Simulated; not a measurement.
**TiS2: geometry relaxation (part 1 of 2)**

- system: TiS2 (P-3m1, 3 atoms in the cell)
- method: DFT, PBE, PAW with the program's default frozen-core files, scalar-relativistic, no spin polarisation

The structure derives from an entry of the Crystallography Open Database. It belongs to a series of runs on one base structure; here: cell and atoms relaxed, PAW files. Figures and captions count atoms from 1; the log counts them from 0 in places.

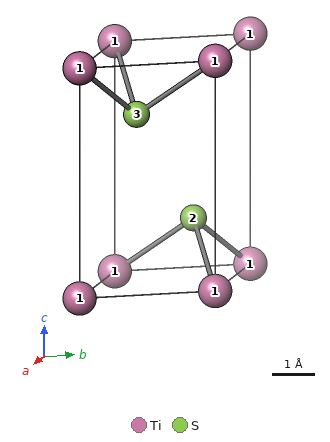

*The input geometry (ball-and-stick view of the cell of the calculation, seen slightly off an axis; atoms are numbered from 1 in the order of the input).*

**The input**
```yaml
crystal:
  lattice:
    - [3.412, 0.0, 0.0]
    - [-1.706, 2.9548786777, 0.0]
    - [0.0, 0.0, 5.695]
  atoms:
    - { symbol: Ti, position: [0.0, 0.0, 0.0] }
    - { symbol: S, position: [0.3333333333, 0.6666666667, 0.25] }
    - { symbol: S, position: [0.6666666667, 0.3333333333, 0.75] }
kpoints:
  mp_grid: { grid: [12, 12, 7] }
scf:
  occupations: { method: fermi_dirac, width: 0.05 }
hamiltonian:
  xc: pbe
  pseudopotentials: { kind: paw }
output:
  forces: true
  stress: true
relax:
  f_tol: 0.005
  max_steps: 50
  cell: {}
```

Launched with:
```bash
dft run input.yaml --threads 1 --pin off --max-ram 3072MiB --backend cpu --events-out ev --progress --plain --runs-dir out
```

**What the program printed**
```
Engine: dft, aarch64-unknown-linux-gnu
Pseudopotentials: kind: paw
Pseudopotential: Ti, paw, valence charge 12, recommended cutoff 420 eV (normal), Ti.paw
Pseudopotential: S, paw, valence charge 6, recommended cutoff 420 eV (normal), S.paw
Functional definition: PBE
  parameter kappa = 0.804
  parameter beta = 0.06672455060314922
  exchange = pbe_x(kappa = kappa, mu = beta*pi^2/3)
  correlation = pbe_c(beta = beta)
Crystal: 3 atoms, lattice volume = 57.417 Å³
Basis set: ecut = 420 eV, 1123 PW (Γ), exchange–correlation on 48×48×80 points (8 copies of the dense FFT grid, shifted against one another)
Bands: 16, of which v1, the nominal top of the filled ones, is band 12 counted from 1 (11 counted from 0)
Symmetry: 12 space group operations
Space group: P-3m1 (ITA 164), of the structure as read, at distance tolerance 3.9e-5 Å
k-points: 112 of 1008
Non-local potential: Ti, projectors of the file, l = 0: 3, l = 1: 2, l = 2: 3, l = 3: 1
Non-local potential: S, projectors of the file, l = 0: 2, l = 1: 2, l = 2: 2
PAW form: soft (Blöchl's): semilocal exchange-correlation on the pseudo side does not see the compensation charge
PAW one-centre angular grid: Ti, 590 points (default); XC on 64 Gauss nodes
PAW one-centre angular grid: S, 110 points (default); XC on 64 Gauss nodes
Initial density: superposition of atomic densities (neutral atoms: chi_scale 0, normalization atom), corrected by the library's trained network
Initial wavefunctions: pseudopotential atomic-orbital guess
Functional: x = pbe(κ = 0.804, μ = 0.2195149727645171), c = pbe(β = 0.06672455060314922)
SCF iter   1: F=—  HF=-4307.668302 eV  |F-HF|=—  |Δ(HF+E_count)|=         —  Δρ=3.57e-3  dr2=1.28e-2  ethr=1.77e-3  ⟨swp⟩=5.0  Hψ=9743  notcnv=0
preconditioner: auto → Kerker (q_TF=auto, 2.359 Å⁻¹)  [metal: Δε(μ)=0.052 eV  Ē_g=7.007 eV  σ=0.050 eV  W_gap=0.24  n_scr=10 (ndim 8)  ℏωp=19.6 eV  f_vac=0.009  D(μ)=0.37/eV (n_scr^D=0)]
SCF iter   2: F=—  HF=-4307.666987 eV  |F-HF|=—  |Δ(HF+E_count)|=   1.31e-3  Δρ=1.73e-3  dr2=3.20e-3  ethr=5.35e-5  ⟨swp⟩=1.3  Hψ=2725  notcnv=0
SCF iter   3: F=—  HF=-4307.666907 eV  |F-HF|=—  |Δ(HF+E_count)|=   8.06e-5  Δρ=2.07e-4  dr2=6.94e-5  ethr=1.33e-5  ⟨swp⟩=2.0  Hψ=1985  notcnv=0
SCF iter   4: F=—  HF=-4307.666930 eV  |F-HF|=—  |Δ(HF+E_count)|=   2.36e-5  Δρ=6.75e-5  dr2=4.16e-6  ethr=2.89e-7  ⟨swp⟩=2.3  Hψ=2463  notcnv=0
SCF iter   5: F=—  HF=-4307.666931 eV  |F-HF|=—  |Δ(HF+E_count)|=   6.91e-7  Δρ=1.90e-5  dr2=6.01e-7  ethr=1.73e-8  ⟨swp⟩=2.0  Hψ=2418  notcnv=0
SCF iter   6: F=-4307.666931 eV  HF=-4307.666931 eV  |F-HF|=5.75e-9  |Δ(HF+E_count)|=   1.94e-7  Δρ=5.19e-6  dr2=3.46e-8  ethr=4.17e-10  ⟨swp⟩=4.7  Hψ=5942  notcnv=0
SCF 1 converged in 6 iterations: F = -4307.666931 eV  dr2 = 3.46e-8
  greatest PAW one-centre occupation: 0.999 electrons in one spin orbital (limit 2), on the Ti atom at site 0 (counted from 0), in its partial waves of l = 0
relax step   1: F+E_penalty+E_count = -4307.66693110 eV  Δ(F+E_penalty+E_count) = +0.000e0 eV  max|allowed force component| = 1.394e-1 eV/Å  Δτ_max = 0.0000 Å  P = +0.396 GPa  Ω = 57.417 Å³  (6 SCF iters, dr2 threshold 1.00e-7 eV, accepted)
Crystal: 3 atoms, lattice volume = 61.239 Å³
Basis set: ecut = 420 eV, 1159 PW (Γ), exchange–correlation on 48×48×80 points (8 copies of the dense FFT grid, shifted against one another)
Initial density: handed on by an earlier stage of this run
Initial wavefunctions: those handed on with the density
iter 1 solved again at ethr=2.88e-4 eV; its pass at ethr=3.10e-3 eV (dr2=6.92e-2 eV) is discarded
SCF iter   1: F=—  HF=-4307.698969 eV  |F-HF|=—  |Δ(HF+E_count)|=         —  Δρ=6.47e-3  dr2=6.89e-2  ethr=2.88e-4  ⟨swp⟩=1.0  Hψ=12458  notcnv=0
preconditioner: auto → Kerker (q_TF=auto, 2.334 Å⁻¹)  [metal: Δε(μ)=0.107 eV  Ē_g=6.960 eV  σ=0.050 eV  W_gap=0.47  n_scr=10 (ndim 8)  ℏωp=19.0 eV  f_vac=0.042  D(μ)=0.19/eV (n_scr^D=0)]
SCF iter   2: F=—  HF=-4307.690672 eV  |F-HF|=—  |Δ(HF+E_count)|=   8.30e-3  Δρ=4.21e-3  dr2=1.85e-2  ethr=2.87e-4  ⟨swp⟩=2.0  Hψ=2521  notcnv=0
SCF iter   3: F=—  HF=-4307.687994 eV  |F-HF|=—  |Δ(HF+E_count)|=   2.68e-3  Δρ=2.43e-3  dr2=1.46e-2  ethr=7.72e-5  ⟨swp⟩=2.2  Hψ=2740  notcnv=0
SCF iter   4: F=—  HF=-4307.685909 eV  |F-HF|=—  |Δ(HF+E_count)|=   2.09e-3  Δρ=1.01e-3  dr2=1.42e-3  ethr=6.10e-5  ⟨swp⟩=2.3  Hψ=2235  notcnv=0
SCF iter   5: F=—  HF=-4307.686192 eV  |F-HF|=—  |Δ(HF+E_count)|=   2.83e-4  Δρ=2.57e-4  dr2=7.18e-5  ethr=5.90e-6  ⟨swp⟩=2.0  Hψ=2445  notcnv=0
SCF iter   6: F=—  HF=-4307.686228 eV  |F-HF|=—  |Δ(HF+E_count)|=   3.56e-5  Δρ=8.15e-5  dr2=6.40e-6  ethr=2.99e-7  ⟨swp⟩=2.0  Hψ=2509  notcnv=0
SCF iter   7: F=—  HF=-4307.686234 eV  |F-HF|=—  |Δ(HF+E_count)|=   6.17e-6  Δρ=2.13e-5  dr2=4.27e-7  ethr=2.66e-8  ⟨swp⟩=2.0  Hψ=2551  notcnv=0
SCF iter   8: F=-4307.686235 eV  HF=-4307.686235 eV  |F-HF|=9.42e-8  |Δ(HF+E_count)|=   8.79e-7  Δρ=6.98e-6  dr2=4.25e-8  ethr=1.25e-9  ⟨swp⟩=4.2  Hψ=5879  notcnv=0
SCF 2 converged in 8 iterations: F = -4307.686235 eV  dr2 = 4.25e-8
relax step   2: F+E_penalty+E_count = -4307.68623472 eV  Δ(F+E_penalty+E_count) = -1.930e-2 eV  max|allowed force component| = 2.125e-1 eV/Å  Δτ_max = 0.1007 Å  P = +0.654 GPa  Ω = 61.239 Å³  energy of the carried Pulay correction = -2.060e-4 eV  (8 SCF iters, dr2 threshold 3.00e-7 eV, accepted)
Crystal: 3 atoms, lattice volume = 61.764 Å³
Basis set: ecut = 420 eV, 1185 PW (Γ), exchange–correlation on 48×48×80 points (8 copies of the dense FFT grid, shifted against one another)
iter 1 solved again at ethr=5.35e-6 eV; its pass at ethr=3.10e-3 eV (dr2=1.28e-3 eV) is discarded
SCF iter   1: F=—  HF=-4307.696059 eV  |F-HF|=—  |Δ(HF+E_count)|=         —  Δρ=1.53e-3  dr2=1.24e-3  ethr=5.35e-6  ⟨swp⟩=2.1  Hψ=13745  notcnv=0
preconditioner: auto → Kerker (q_TF=auto, 2.331 Å⁻¹)  [metal: Δε(μ)=0.025 eV  Ē_g=6.904 eV  σ=0.050 eV  W_gap=0.12  n_scr=10 (ndim 8)  ℏωp=18.9 eV  f_vac=0.035  D(μ)=0.36/eV (n_scr^D=0)]
SCF iter   2: F=—  HF=-4307.696048 eV  |F-HF|=—  |Δ(HF+E_count)|=   1.11e-5  Δρ=8.70e-4  dr2=5.49e-4  ethr=5.16e-6  ⟨swp⟩=2.6  Hψ=2574  notcnv=0
SCF iter   3: F=—  HF=-4307.696041 eV  |F-HF|=—  |Δ(HF+E_count)|=   6.82e-6  Δρ=5.21e-4  dr2=1.44e-4  ethr=2.29e-6  ⟨swp⟩=2.1  Hψ=1997  notcnv=0
SCF iter   4: F=—  HF=-4307.696088 eV  |F-HF|=—  |Δ(HF+E_count)|=   4.71e-5  Δρ=2.25e-4  dr2=3.50e-5  ethr=5.98e-7  ⟨swp⟩=1.2  Hψ=1985  notcnv=0
SCF iter   5: F=—  HF=-4307.696096 eV  |F-HF|=—  |Δ(HF+E_count)|=   7.77e-6  Δρ=5.06e-5  dr2=4.31e-6  ethr=1.46e-7  ⟨swp⟩=2.0  Hψ=2400  notcnv=0
SCF iter   6: F=—  HF=-4307.696097 eV  |F-HF|=—  |Δ(HF+E_count)|=   9.06e-7  Δρ=1.63e-5  dr2=4.42e-7  ethr=1.79e-8  ⟨swp⟩=2.0  Hψ=2476  notcnv=0
SCF iter   7: F=-4307.696097 eV  HF=-4307.696097 eV  |F-HF|=7.86e-10  |Δ(HF+E_count)|=   1.53e-8  Δρ=2.73e-6  dr2=6.18e-9  ethr=1.25e-9  ⟨swp⟩=4.0  Hψ=5719  notcnv=0
SCF 3 converged in 7 iterations: F = -4307.696097 eV  dr2 = 6.18e-9
relax step   3: F+E_penalty+E_count = -4307.69609712 eV  Δ(F+E_penalty+E_count) = -9.862e-3 eV  max|allowed force component| = 4.076e-2 eV/Å  Δτ_max = 0.0035 Å  P = +0.189 GPa  Ω = 61.764 Å³  energy of the carried Pulay correction = -2.332e-4 eV  (7 SCF iters, dr2 threshold 3.00e-7 eV, accepted)
Crystal: 3 atoms, lattice volume = 62.775 Å³
Basis set: ecut = 420 eV, 1221 PW (Γ), exchange–correlation on 48×48×80 points (8 copies of the dense FFT grid, shifted against one another)
iter 1 solved again at ethr=9.40e-6 eV; its pass at ethr=3.10e-3 eV (dr2=2.26e-3 eV) is discarded
SCF iter   1: F=—  HF=-4307.699094 eV  |F-HF|=—  |Δ(HF+E_count)|=         —  Δρ=1.69e-3  dr2=2.19e-3  ethr=9.40e-6  ⟨swp⟩=2.0  Hψ=13592  notcnv=0
preconditioner: auto → LDOS  [insulator: Δε(μ)=0.340 eV  Ē_g=6.914 eV  σ=0.050 eV  W_gap=0.52  n_scr=10 (ndim 8)  ℏωp=18.7 eV  f_vac=0.060  D(μ)=0.39/eV (n_scr^D=2)  ε∞_Penn≈8.4  β→1.0]
SCF iter   2: F=—  HF=-4307.699626 eV  |F-HF|=—  |Δ(HF+E_count)|=   5.33e-4  Δρ=1.31e-3  dr2=3.45e-3  ethr=9.12e-6  ⟨swp⟩=2.0  Hψ=2693  notcnv=0
SCF iter   3: F=—  HF=-4307.698741 eV  |F-HF|=—  |Δ(HF+E_count)|=   8.85e-4  Δρ=4.86e-4  dr2=4.15e-4  ethr=9.12e-6  ⟨swp⟩=2.0  Hψ=2557  notcnv=0
SCF iter   4: F=—  HF=-4307.698701 eV  |F-HF|=—  |Δ(HF+E_count)|=   4.03e-5  Δρ=2.53e-4  dr2=5.41e-5  ethr=1.73e-6  ⟨swp⟩=2.2  Hψ=2251  notcnv=0
SCF iter   5: F=—  HF=-4307.698707 eV  |F-HF|=—  |Δ(HF+E_count)|=   6.85e-6  Δρ=6.54e-5  dr2=2.84e-6  ethr=2.26e-7  ⟨swp⟩=2.0  Hψ=2045  notcnv=0
SCF iter   6: F=-4307.698708 eV  HF=-4307.698708 eV  |F-HF|=1.43e-9  |Δ(HF+E_count)|=   5.08e-7  Δρ=7.97e-6  dr2=4.16e-8  ethr=1.25e-9  ⟨swp⟩=3.1  Hψ=7400  notcnv=0
SCF 4 converged in 6 iterations: F = -4307.698708 eV  dr2 = 4.16e-8
relax step   4: F+E_penalty+E_count = -4307.69870801 eV  Δ(F+E_penalty+E_count) = -2.611e-3 eV  max|allowed force component| = 3.778e-3 eV/Å  Δτ_max = 0.0206 Å  P = +0.106 GPa  Ω = 62.775 Å³  energy of the carried Pulay correction = -2.851e-4 eV  (6 SCF iters, dr2 threshold 3.00e-7 eV, accepted)
Crystal: 3 atoms, lattice volume = 63.520 Å³
iter 1 solved again at ethr=1.27e-5 eV; its pass at ethr=3.10e-3 eV (dr2=3.05e-3 eV) is discarded
SCF iter   1: F=—  HF=-4307.699368 eV  |F-HF|=—  |Δ(HF+E_count)|=         —  Δρ=1.12e-3  dr2=2.79e-3  ethr=1.27e-5  ⟨swp⟩=2.4  Hψ=12246  notcnv=0
preconditioner: auto → LDOS  [metal: Δε(μ)=0.016 eV  Ē_g=6.905 eV  σ=0.050 eV  W_gap=0.08  n_scr=10 (ndim 8)  ℏωp=18.6 eV  f_vac=0.069  D(μ)=0.38/eV (n_scr^D=2)  β→1.0]
SCF iter   2: F=—  HF=-4307.701617 eV  |F-HF|=—  |Δ(HF+E_count)|=   2.25e-3  Δρ=3.27e-3  dr2=2.07e-2  ethr=1.16e-5  ⟨swp⟩=2.0  Hψ=2988  notcnv=0  recentre
SCF iter   3: F=—  HF=-4307.698948 eV  |F-HF|=—  |Δ(HF+E_count)|=   2.67e-3  Δρ=5.49e-4  dr2=5.01e-4  ethr=1.16e-5  ⟨swp⟩=2.0  Hψ=2912  notcnv=0
SCF iter   4: F=—  HF=-4307.698886 eV  |F-HF|=—  |Δ(HF+E_count)|=   6.19e-5  Δρ=8.83e-5  dr2=4.23e-6  ethr=2.09e-6  ⟨swp⟩=2.4  Hψ=2387  notcnv=0
SCF iter   5: F=—  HF=-4307.698892 eV  |F-HF|=—  |Δ(HF+E_count)|=   5.45e-6  Δρ=1.68e-5  dr2=1.02e-7  ethr=1.76e-8  ⟨swp⟩=2.0  Hψ=2629  notcnv=0
SCF iter   6: F=-4307.698892 eV  HF=-4307.698892 eV  |F-HF|=3.38e-10  |Δ(HF+E_count)|=   9.06e-8  Δρ=1.57e-6  dr2=1.15e-9  ethr=1.53e-10  ⟨swp⟩=4.7  Hψ=6389  notcnv=0
SCF 5 converged in 6 iterations: F = -4307.698892 eV  dr2 = 1.15e-9
relax step   5: F+E_penalty+E_count = -4307.69889191 eV  Δ(F+E_penalty+E_count) = -1.839e-4 eV  max|allowed force component| = 2.929e-2 eV/Å  Δτ_max = 0.0111 Å  P = -0.218 GPa  Ω = 63.520 Å³  energy of the carried Pulay correction = -3.228e-4 eV  (6 SCF iters, dr2 threshold 3.67e-8 eV, accepted)
Crystal: 3 atoms, lattice volume = 63.607 Å³
iter 1 solved again at ethr=6.47e-7 eV; its pass at ethr=3.10e-3 eV (dr2=1.55e-4 eV) is discarded
SCF iter   1: F=—  HF=-4307.699042 eV  |F-HF|=—  |Δ(HF+E_count)|=         —  Δρ=4.23e-4  dr2=1.52e-4  ethr=6.47e-7  ⟨swp⟩=2.5  Hψ=12217  notcnv=0
preconditioner: auto → LDOS  [insulator: Δε(μ)=0.349 eV  Ē_g=6.905 eV  σ=0.050 eV  W_gap=0.50  n_scr=10 (ndim 8)  ℏωp=18.6 eV  f_vac=0.071  D(μ)=0.39/eV (n_scr^D=2)  ε∞_Penn≈8.3  β→1.0]
SCF iter   2: F=—  HF=-4307.699123 eV  |F-HF|=—  |Δ(HF+E_count)|=   8.04e-5  Δρ=8.07e-4  dr2=7.98e-4  ethr=6.32e-7  ⟨swp⟩=2.0  Hψ=2912  notcnv=0  recentre
SCF iter   3: F=—  HF=-4307.699033 eV  |F-HF|=—  |Δ(HF+E_count)|=   9.01e-5  Δρ=2.25e-4  dr2=5.31e-5  ethr=6.32e-7  ⟨swp⟩=2.4  Hψ=2930  notcnv=0
SCF iter   4: F=—  HF=-4307.699034 eV  |F-HF|=—  |Δ(HF+E_count)|=   1.41e-6  Δρ=2.13e-5  dr2=2.55e-7  ethr=2.21e-7  ⟨swp⟩=1.9  Hψ=1971  notcnv=0
SCF iter   5: F=-4307.699034 eV  HF=-4307.699034 eV  |F-HF|=4.69e-9  |Δ(HF+E_count)|=   4.69e-8  Δρ=7.46e-6  dr2=2.35e-8  ethr=6.09e-10  ⟨swp⟩=4.8  Hψ=6549  notcnv=0
SCF 6 converged in 5 iterations: F = -4307.699034 eV  dr2 = 2.35e-8
relax step   6: F+E_penalty+E_count = -4307.69903399 eV  Δ(F+E_penalty+E_count) = -1.421e-4 eV  max|allowed force component| = 1.589e-3 eV/Å  Δτ_max = 0.0053 Å  P = +0.007 GPa  Ω = 63.607 Å³  energy of the carried Pulay correction = -3.271e-4 eV  (5 SCF iters, dr2 threshold 1.46e-7 eV, accepted)
Basis set: ecut = 420 eV, 1221 PW (Γ), exchange–correlation on 48×48×90 points (8 copies of the dense FFT grid, shifted against one another)
Initial wavefunctions: pseudopotential atomic-orbital guess (no wavefunctions were taken with the density)
iter 1 solved again at ethr=7.56e-8 eV; its pass at ethr=3.10e-3 eV (dr2=1.81e-5 eV) is discarded
SCF iter   1: F=—  HF=-4307.700636 eV  |F-HF|=—  |Δ(HF+E_count)|=         —  Δρ=2.81e-4  dr2=4.59e-6  ethr=7.56e-8  ⟨swp⟩=3.0  Hψ=14545  notcnv=0
preconditioner: auto → LDOS  [metal: Δε(μ)=0.015 eV  Ē_g=6.908 eV  σ=0.050 eV  W_gap=0.08  n_scr=10 (ndim 8)  ℏωp=18.6 eV  f_vac=0.070  D(μ)=0.39/eV (n_scr^D=2)  β→1.0]
SCF iter   2: F=—  HF=-4307.701227 eV  |F-HF|=—  |Δ(HF+E_count)|=   5.92e-4  Δρ=1.64e-4  dr2=3.15e-5  ethr=1.91e-8  ⟨swp⟩=2.0  Hψ=3184  notcnv=0
SCF iter   3: F=—  HF=-4307.701227 eV  |F-HF|=—  |Δ(HF+E_count)|=   3.70e-7  Δρ=1.54e-4  dr2=3.36e-5  ethr=1.91e-8  ⟨swp⟩=2.0  Hψ=3184  notcnv=0
SCF iter   4: F=—  HF=-4307.701223 eV  |F-HF|=—  |Δ(HF+E_count)|=   4.51e-6  Δρ=4.41e-5  dr2=2.36e-6  ethr=1.91e-8  ⟨swp⟩=2.0  Hψ=2430  notcnv=0
SCF iter   5: F=—  HF=-4307.701223 eV  |F-HF|=—  |Δ(HF+E_count)|=   1.65e-7  Δρ=5.89e-6  dr2=5.65e-8  ethr=9.81e-9  ⟨swp⟩=1.7  Hψ=1875  notcnv=0
SCF iter   6: F=—  HF=-4307.701223 eV  |F-HF|=—  |Δ(HF+E_count)|=   4.01e-9  Δρ=6.11e-7  dr2=2.54e-10  ethr=2.35e-10  ⟨swp⟩=2.7  Hψ=2480  notcnv=0
SCF iter   7: F=-4307.701223 eV  HF=-4307.701223 eV  |F-HF|=2.09e-11  |Δ(HF+E_count)|=  3.26e-10  Δρ=1.09e-7  dr2=7.34e-12  ethr=1.00e-12  ⟨swp⟩=4.7  Hψ=9257  notcnv=0
SCF 7 converged in 7 iterations: F = -4307.701223 eV  dr2 = 7.34e-12
relax step   7: F+E_penalty+E_count = -4307.70122269 eV  Δ(F+E_penalty+E_count) = -2.189e-3 eV  max|allowed force component| = 1.516e-3 eV/Å  Δτ_max = 0.0000 Å  P = +0.086 GPa  Ω = 63.607 Å³  stress off target by 1.96e-1 GPa  SCF on the basis re-selected at this cell (its energy is not comparable with the rows above)  (7 SCF iters)
basis re-selected at this cell: Δ(F+E_penalty+E_count) = -2.189e-3 eV, ΔP = +0.079 GPa vs the last step (what re-selecting the basis moved, of the pressure what is left beyond the Pulay correction that the steps carried, after the strain that the cell walked since its last selection, with what the two solves' SCF thresholds leave and, on support functions, any second-order correction that the steps lacked; it is no measure of the basis error at this ecutwfc). The dense FFT grid was sized anew with the basis: this SCF ran on 24×24×45 points, the steps before it on 24×24×40, so part of this shift can come from that change (see relax.cell in the input reference). This SCF's stress stands 1.96e-1 GPa from its target on what of the cell is left free (relax.cell.stress_tol is 5.00e-2 GPa) and its largest allowed force component is 1.52e-3 eV/Å (relax.f_tol is 5.00e-3 eV/Å): not within both, so this SCF does not close the relaxation
Crystal: 3 atoms, lattice volume = 64.547 Å³
Basis set: ecut = 420 eV, 1281 PW (Γ), exchange–correlation on 48×48×90 points (8 copies of the dense FFT grid, shifted against one another)
iter 1 solved again at ethr=1.13e-5 eV; its pass at ethr=3.10e-3 eV (dr2=2.71e-3 eV) is discarded
SCF iter   1: F=—  HF=-4307.702506 eV  |F-HF|=—  |Δ(HF+E_count)|=         —  Δρ=1.28e-3  dr2=2.48e-3  ethr=1.13e-5  ⟨swp⟩=1.9  Hψ=12632  notcnv=0
preconditioner: auto → LDOS  [insulator: Δε(μ)=0.354 eV  Ē_g=6.909 eV  σ=0.050 eV  W_gap=0.51  n_scr=10 (ndim 8)  ℏωp=18.5 eV  f_vac=0.093  D(μ)=0.39/eV (n_scr^D=2)  ε∞_Penn≈8.2  β→1.0]
SCF iter   2: F=—  HF=-4307.703762 eV  |F-HF|=—  |Δ(HF+E_count)|=   1.26e-3  Δρ=2.12e-3  dr2=1.10e-2  ethr=1.04e-5  ⟨swp⟩=2.0  Hψ=2846  notcnv=0  recentre
SCF iter   3: F=—  HF=-4307.702053 eV  |F-HF|=—  |Δ(HF+E_count)|=   1.71e-3  Δρ=6.42e-4  dr2=6.64e-4  ethr=1.04e-5  ⟨swp⟩=2.0  Hψ=2578  notcnv=0
SCF iter   4: F=—  HF=-4307.701979 eV  |F-HF|=—  |Δ(HF+E_count)|=   7.38e-5  Δρ=1.57e-4  dr2=1.60e-5  ethr=2.76e-6  ⟨swp⟩=2.3  Hψ=2321  notcnv=0
SCF iter   5: F=—  HF=-4307.702004 eV  |F-HF|=—  |Δ(HF+E_count)|=   2.54e-5  Δρ=3.22e-5  dr2=3.62e-7  ethr=6.67e-8  ⟨swp⟩=2.3  Hψ=2537  notcnv=0
SCF iter   6: F=-4307.702005 eV  HF=-4307.702005 eV  |F-HF|=3.00e-10  |Δ(HF+E_count)|=   3.21e-7  Δρ=2.87e-6  dr2=3.40e-9  ethr=3.99e-10  ⟨swp⟩=4.9  Hψ=6300  notcnv=0
SCF 8 converged in 6 iterations: F = -4307.702005 eV  dr2 = 3.40e-9
relax step   8: F+E_penalty+E_count = -4307.70200477 eV  Δ(F+E_penalty+E_count) = -7.821e-4 eV  max|allowed force component| = 6.290e-3 eV/Å  Δτ_max = 0.0187 Å  P = +0.069 GPa  Ω = 64.547 Å³  energy of the carried Pulay correction = -5.154e-5 eV  (6 SCF iters, dr2 threshold 9.57e-8 eV, accepted)
Crystal: 3 atoms, lattice volume = 65.748 Å³
Basis set: ecut = 420 eV, 1305 PW (Γ), exchange–correlation on 48×48×90 points (8 copies of the dense FFT grid, shifted against one another)
iter 1 solved again at ethr=1.81e-5 eV; its pass at ethr=3.10e-3 eV (dr2=4.34e-3 eV) is discarded
```

The run behind this (3 atoms in its input) took 66 s of wall time on one thread of Arm Neoverse V1, with a peak memory of 0.41 GiB. The host was shared, and the program was a development build.
